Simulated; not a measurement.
## Electronic structure of Si7Ge in real space

The calculation's input:

```
crystal:
  lattice:
    - [5.4679684304, 0.0, 0.0]
    - [0.0, 5.4679684304, 0.0]
    - [0.0, 0.0, 5.4679684304]
  atoms:
    - { symbol: Si, position: [0.275346845, 0.275346845, 0.275346845] }
    - { symbol: Si, position: [-0.0343141938, 0.4933925784, 0.4933925784] }
    - { symbol: Si, position: [0.4933925784, 0.4933925784, -0.0343141938] }
    - { symbol: Si, position: [0.4933925784, -0.0343141938, 0.4933925784] }
    - { symbol: Si, position: [0.7415320663, 0.2174403203, 0.7415320663] }
    - { symbol: Si, position: [0.7415320663, 0.7415320663, 0.2174403203] }
    - { symbol: Si, position: [0.2174403203, 0.7415320663, 0.7415320663] }
    - { symbol: Ge, position: [0.0277167741, 0.0277167741, 0.0277167741] }
basis:
  ecutwfc: 500
kpoints:
  mp_grid: { grid: [6, 6, 6] }
hamiltonian:
  xc: r2scan
scf:
  occupations: { method: gaussian, width: 0.05 }
output:
  forces: true
  stress: true
  eigenvalues: true
  write_density: true
  write_potential: true
  elf: true
  volumetric_format: npy
```

Command:

```sh
dft run input.yaml --threads 2 --pin off --max-ram 5120MiB --backend cpu --events-out ev --progress --plain --runs-dir out
```

Below, planes, directions and counts refer to the conventional cell (a = 7.73 Å, b = 7.73 Å, c = 9.47 Å, α = 90.00°, β = 90.00°, γ = 120.00°).

Space group R3m; a cell that goes back to a database of computed crystals (as listed there, or changed since), not necessarily the ambient phase; not relaxed (largest force 1.6 eV/Å).

These are results of DFT r2SCAN, scalar-relativistic, plane waves, PAW, not measurements.

The density is the valence pseudo-density of a PAW calculation; it isn't the true density close to the nuclei.

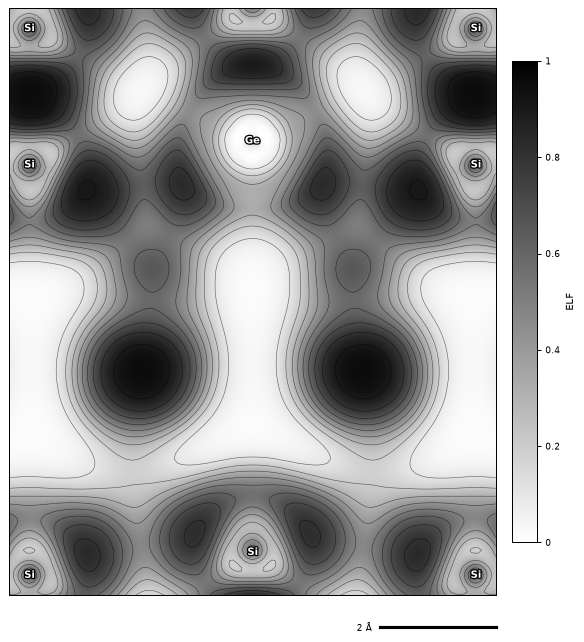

Figure 1. Electron localisation function on the (100) plane of the conventional cell.

### What do the fields say about this system?

Atoms in the plane: Si and Ge. Atoms just off the plane (Si, 0.9 Å away) can leave unmarked features too. Si–Si (2.36 Å): the ELF peaks at about 0.95 between the atoms: a shared electron pair.

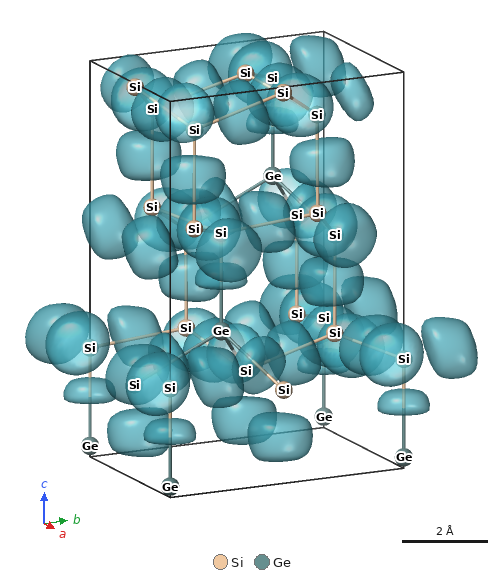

Figure 2. Isosurface of the electron localisation function at 0.75 (cyan), seen at an oblique angle. Core shells and regions of very low density are left out. Sticks mark near contacts.

### What do the ELF domains correspond to?

The surface consists of twelve regions between bonded Ge–Si atoms (shared pairs) and 36 regions between bonded Si–Si atoms (shared pairs), counted in one cell of 24 atoms. Regions shared between cells count once.


Si–Ge (2.35 Å): the ELF peaks at about 0.90 between the atoms, as expected for localised, covalent bonding.

### Does the calculation give a band gap?

It is gapped, with a Kohn–Sham gap of 0.56 eV on the k-point mesh, an upper bound to the gap of this method.

The r2SCAN single point behind this (8 atoms in its input) needed 19 s on 2 threads of Arm Neoverse V2, with a peak memory of 0.64 GiB. The host was shared with other jobs. The program was a development build.
